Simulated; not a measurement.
PrNiC₂

```yaml
crystal:
  lattice:
    - [3.85655, 0.00000, 0.00000]
    - [0.00000, 4.45721, 0.00000]
    - [0.00000, 0.00000, 6.02709]
  atoms:
    - { symbol: Pr, position: [0.00000, 0.00000, 0.00243] }
    - { symbol: Pr, position: [0.00000, 0.50000, 0.50243] }
    - { symbol: Ni, position: [0.50000, 0.50000, 0.11388] }
    - { symbol: Ni, position: [0.50000, 0.00000, 0.61388] }
    - { symbol: C, position: [0.50000, 0.84972, 0.30434] }
    - { symbol: C, position: [0.50000, 0.34972, 0.80434] }
    - { symbol: C, position: [0.50000, 0.15028, 0.30434] }
    - { symbol: C, position: [0.50000, 0.65028, 0.80434] }
```

Space group Amm2; a cell that goes back to a database of computed crystals (as listed there, or changed since), not necessarily the ambient phase; the SCF solution may not be the lowest one; no Hubbard U on the f states and no spin–orbit coupling; spin-polarised.

All numbers below come from Kohn-Sham DFT of a periodic cell, PBEsol, built-in PAW.

> Predict the valence pseudo-density, electron localisation function and spin density between the atoms.

C–C (1.34 Å): ρ at the midpoint is about 2.3 e/Å³; the ELF peaks at about 0.90 between the atoms.
Ni–C (1.94 Å): ρ at the midpoint is about 0.76 e/Å³; the ELF peaks at about 0.85 in the valence shell of C, 0.6 Å from its nucleus, and is about 0.30 at the midpoint.
Ni–C (1.98 Å): ρ is about 0.69 e/Å³ halfway; the ELF peaks at about 0.70 in the valence shell of C, 0.6 Å from its nucleus, and is about 0.30 at the midpoint.
The largest spin moments sit on Pr: +2.0 μB (×2) in one cell of 8 atoms: parallel main moments, as the calculation's own cell holds one site of this kind. The cell of the calculation (4 atoms) carries 2.3 μB of net spin moment.

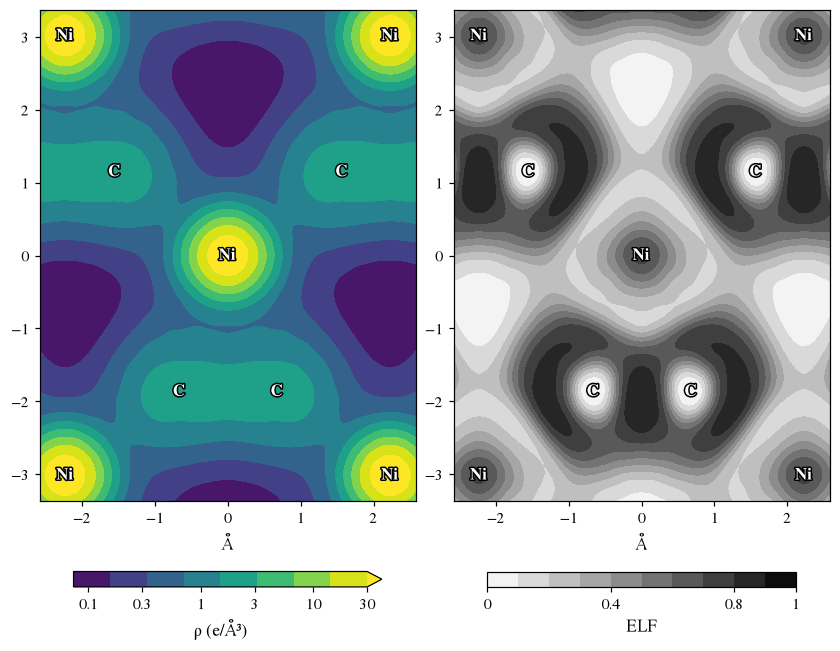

Computed valence pseudo-density and electron localisation function on the (100) plane of the conventional cell, in this order. 

The density is the valence pseudo-density of a PAW calculation; it isn't the true density close to the nuclei.

The PBEsol single point behind this (4 atoms in its input) took 25 s of wall time on 2 threads of AMD EPYC 7R13 (Zen 3), with a peak memory of 0.56 GiB. Command: `dft run input.yaml --threads 2 --pin off --max-ram 5632MiB --backend cpu --events-out ev --progress --plain --runs-dir out`. The host was shared with other jobs. The program was a development build.
